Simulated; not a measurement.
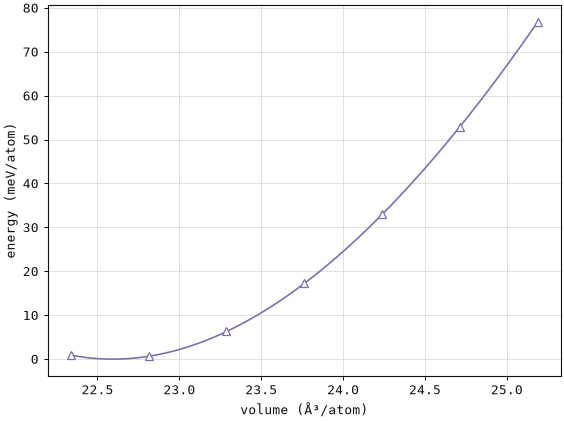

The picture above shows the energy against volume for ZrS₂, space group P-3m1 (No. 164).

Structure:
```
CELL_PARAMETERS angstrom
3.69138 0.00000 0.00000
-1.84569 3.19683 0.00000
0.00000 0.00000 6.04108
ATOMIC_POSITIONS crystal
Zr 0.00000 0.00000 0.00000
S 0.33333 0.66667 0.23791
S 0.66667 0.33333 0.76209
```

Computed with an electronic-structure code: all-electron LAPW DFT, no spin polarisation; energies at scaled volumes of the given cell, shape and fractions fixed, counted from the fit's minimum, third-order Birch-Murnaghan fit. Level: LDA.

- k mesh: 8×8×5
- occupations: Fermi–Dirac
- smearing width: 0.05 eV
- potentials: all electron LAPW, scalar relativistic
- program settings: basis error eV/atom 0.002

This calculation gives: equilibrium volume 22.59 Å³/atom and bulk modulus 99.4 GPa.

Now the level changes from LDA to PBEsol. Predict the effect.

The equilibrium volume rises from 22.59 to 23.10 Å³/atom (+2.3 %) and the bulk modulus falls from 99.4 to 94.0 GPa (−5.4 %).

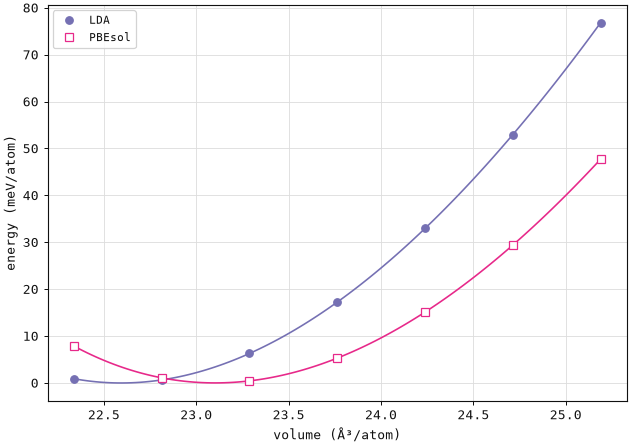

The two results together.

For both, limits of the calculation: the atomic fractions, and in a volume scan the shape, are frozen while scaling, which makes layered, chain and framework solids too stiff.

V0 and the bulk modulus come from third-order Birch–Murnaghan fits.

Wall times with 3 atoms in the input: PBEsol equation of state, 62 s on 2 threads of Arm Neoverse V1; LDA equation of state, 1.7 min on 2 threads of AMD EPYC 7R43 (Zen 3). Each time covers all that its run computed. The hosts were shared with other jobs. The program was a development build.
